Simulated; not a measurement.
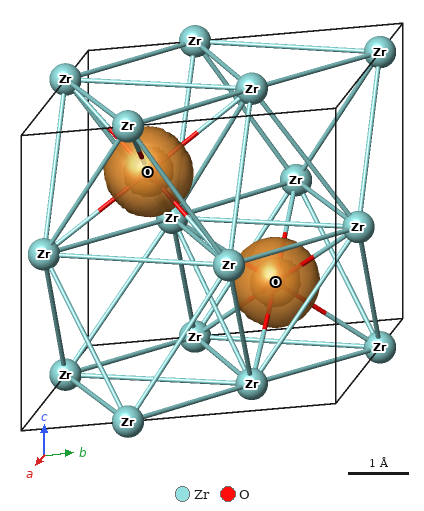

The picture shows: Zr3O. Isosurface of the ELF at 0.75 (orange), seen slightly off an axis. Only the valence region is drawn (cores and ρ < 0.01 e/Å³ removed). Sticks mark near contacts.

Space group P6₃22.

These are results of DFT PBEsol, scalar-relativistic, plane waves, PAW, not measurements.

Core electrons are frozen (PAW), and the valence fields are smoothed inside the atomic spheres.

```
Zr O
1.0
     5.58339    0.00000    0.00000
    -2.79170    4.83536    0.00000
     0.00000    0.00000    5.15593
Zr O
6 2
Direct
  0.33939 0.00000 0.00000
  0.33939 0.33939 0.50000
  0.00000 0.33939 0.00000
  0.66061 0.00000 0.50000
  0.66061 0.66061 0.00000
  0.00000 0.66061 0.50000
  0.33333 0.66667 0.25000
  0.66667 0.33333 0.75000
```

Question: What do the ELF domains correspond to?

Answer: The surface consists of two regions wrapped around O (the valence shell of each), counted in one cell of 8 atoms. Regions shared between cells count once.

Values along some short contacts:
Zr–O (2.25 Å): the ELF peaks at about 0.80 in the valence shell of O, 0.6 Å from its nucleus, and drops to about 0.10 between the two atoms: no localised pair shows between them. Zr–Zr (3.14 Å): the ELF is about 0.15 at the midpoint (no shared electron pair shows on this line).

Question: Does the calculation give a band gap?

Answer: It is metallic or semimetallic at this level of theory: no gap opens.

Cost: a run of the PBEsol cell relaxation behind this (8 atoms in its input) needed 81 s (wall time) on 2 threads of Arm Neoverse V2, with a peak memory of 0.51 GiB. Command: `dft run input.yaml --threads 2 --pin off --max-ram 5120MiB --backend cpu --events-out ev --progress --plain --runs-dir out`. The host was shared with other jobs. The program was a development build.
